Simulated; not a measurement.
# K2S (Fm-3m): equation of state with a fit in Python

The task is an equation of state with a fit, for K2S (Fm-3m).

Computed with the Python package of the program. Level of theory: DFT PBE, plane waves, PAW.

## (1) Starting point

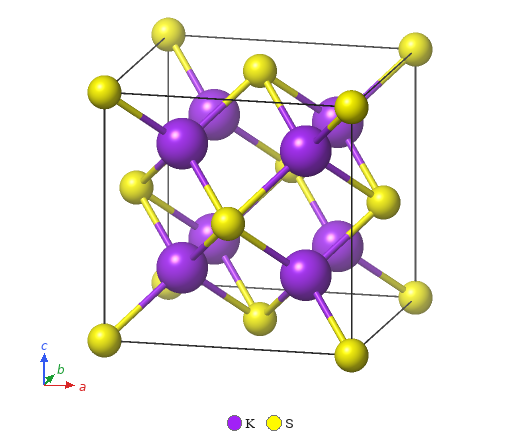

The structure that the script starts from, seen slightly off an axis (potassium purple, sulfur yellow). The cell is the conventional one. Atoms on cell faces are repeated.

No structure file is read: the coordinates are typed or built in the script.

## (2) The code

Input file run_eos.py:

```python
'''Equation of state of K2S.'''

import warnings

import dft as az
from ase.eos import EquationOfState
from ase.units import GPa
import numpy as np

vectors0 = np.array([
    [0.0, 3.6955, 3.6955],
    [3.6955, 0.0, 3.6955],
    [3.6955, 3.6955, 0.0],
])
sites = [
    ('K', (0.25, 0.25, 0.25)),
    ('K', (0.75, 0.75, 0.75)),
    ('S', (0.0, 0.0, 0.0)),
]


def on_lattice(cell):
    crystal = az.Crystal(lattice=az.Lattice.of(cell))
    for symbol, position in sites:
        crystal = crystal.atom(symbol, position)
    return crystal


def main() -> None:
    warnings.simplefilter('ignore', az.DeckWarning)

    # scale the volume, keep shape and fractions
    volumes, energies, pressures = [], [], []
    for scale in np.linspace(0.88, 1.12, 7):
        cell = vectors0 * scale ** (1 / 3)
        setup = (
            on_lattice(cell).calculation()
            .functional('pbe')
            .occupations('fixed')
            .basis(500)
            .kpoints(4, 4, 4)
            .stress()
        )
        r = setup.run(threads=1).report
        volumes.append(abs(np.linalg.det(cell)) / len(sites))
        energies.append(r['free_energy_ev'] / len(sites))
        pressures.append(np.trace(r['stress_gpa']) / 3)
        print(f'V = {volumes[-1]:8.4f} A^3/atom  F = {energies[-1]:.5f} eV/atom  P = {pressures[-1]:8.3f} GPa')

    eos = EquationOfState(volumes, energies, eos='murnaghan')
    v0, e0, bulk = eos.fit()
    print(f'V0 = {v0:.4f} A^3/atom, E0 = {e0:.5f} eV/atom, B = {bulk / GPa:.1f} GPa')


if __name__ == '__main__':
    main()
```

## (3) The input behind the calls

The package turns the script's settings into the engine's input (first run):

```yaml
crystal:
  lattice:
    - [0.0, 3.541338416355104, 3.541338416355104]
    - [3.541338416355104, 0.0, 3.541338416355104]
    - [3.541338416355104, 3.541338416355104, 0.0]
  atoms:
    - { symbol: K, position: [0.25, 0.25, 0.25] }
    - { symbol: K, position: [0.75, 0.75, 0.75] }
    - { symbol: S, position: [0.0, 0.0, 0.0] }
basis:
  ecutwfc: 500.0
kpoints:
  mp_grid:
    grid: [4, 4, 4]
hamiltonian:
  xc: pbe
scf:
  occupations:
    method: fixed
output:
  stress: true
```

## (4) The run

Command:

```sh
python run_eos.py
```

The program printed:

```text
V =  29.6081 A^3/atom  F = -1326.89808 eV/atom  P =    4.040 GPa
V =  30.9540 A^3/atom  F = -1326.92586 eV/atom  P =    2.627 GPa
V =  32.2998 A^3/atom  F = -1326.94297 eV/atom  P =    1.486 GPa
V =  33.6456 A^3/atom  F = -1326.95145 eV/atom  P =    0.565 GPa
V =  34.9914 A^3/atom  F = -1326.95294 eV/atom  P =   -0.183 GPa
V =  36.3373 A^3/atom  F = -1326.94877 eV/atom  P =   -0.789 GPa
V =  37.6831 A^3/atom  F = -1326.94001 eV/atom  P =   -1.281 GPa
V0 = 34.6417 A^3/atom, E0 = -1326.95314 eV/atom, B = 18.2 GPa
```

It took 9.6 s on 1 thread, shared host.

## (5) Inputs of later runs

The engine's inputs for some of the other runs:

Run 3, against run 1:

```diff
@@ -3,3 +3,3 @@
-    - [0.0, 3.541338416355104, 3.541338416355104]
-    - [3.541338416355104, 0.0, 3.541338416355104]
-    - [3.541338416355104, 3.541338416355104, 0.0]
+    - [0.0, 3.645554688275301, 3.645554688275301]
+    - [3.645554688275301, 0.0, 3.645554688275301]
+    - [3.645554688275301, 3.645554688275301, 0.0]
```

Run 4, against run 1:

```diff
@@ -3,3 +3,3 @@
-    - [0.0, 3.541338416355104, 3.541338416355104]
-    - [3.541338416355104, 0.0, 3.541338416355104]
-    - [3.541338416355104, 3.541338416355104, 0.0]
+    - [0.0, 3.6955, 3.6955]
+    - [3.6955, 0.0, 3.6955]
+    - [3.6955, 3.6955, 0.0]
```

Run 6, against run 1:

```diff
@@ -3,3 +3,3 @@
-    - [0.0, 3.541338416355104, 3.541338416355104]
-    - [3.541338416355104, 0.0, 3.541338416355104]
-    - [3.541338416355104, 3.541338416355104, 0.0]
+    - [0.0, 3.79152966656624, 3.79152966656624]
+    - [3.79152966656624, 0.0, 3.79152966656624]
+    - [3.79152966656624, 3.79152966656624, 0.0]
```

Lines on the test bed's own set-up are left out of the output.

## (6) Run by run

The 7 runs, in the order started:

| run | volume (Å³/atom) | energy from run 5 (meV/atom) | pressure (GPa) | gap on the mesh (eV) | SCF cycles | CPU time (s) |
| --- | --- | --- | --- | --- | --- | --- |
| 1 | 29.608 | 54.86 | 4.04 | 2.73 | 7 | 1.1 |
| 2 | 30.954 | 27.08 | 2.63 | 2.61 | 7 | 0.96 |
| 3 | 32.300 | 9.97 | 1.49 | 2.50 | 6 | 0.97 |
| 4 | 33.646 | 1.49 | 0.56 | 2.40 | 7 | 1 |
| 5 | 34.991 | 0.00 | -0.18 | 2.30 | 6 | 0.97 |
| 6 | 36.337 | 4.17 | -0.79 | 2.20 | 6 | 0.99 |
| 7 | 37.683 | 12.94 | -1.28 | 2.11 | 6 | 1.3 |

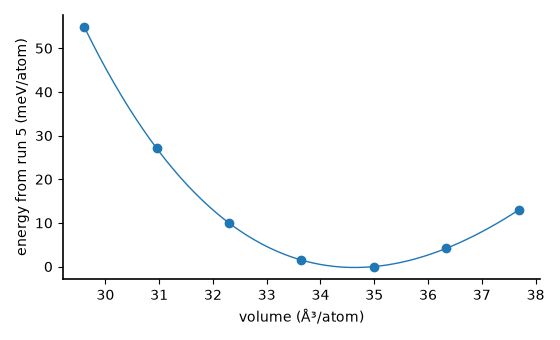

Energy against volume; the line is a third-order Birch-Murnaghan fit.

## (7) What came out

```
                      quantity           value
                 runs compared               7
               range of energy  54.86 meV/atom
lowest point, volume (Å³/atom)          34.991
      equilibrium volume (fit)   34.64 Å³/atom
            bulk modulus (fit)          18 GPa
```

**Reading.** A third-order Birch-Murnaghan fit through the 7 points (the script's own form differs a little) has its minimum at 34.64 Å³ an atom, 2.9 % above the typed cell, with a bulk modulus of 18 GPa and dB/dP = 4.4. From that minimum the energy rises by 55.1 meV an atom on the compressed side and 13.1 meV on the expanded side. Pressure is positive in compression.
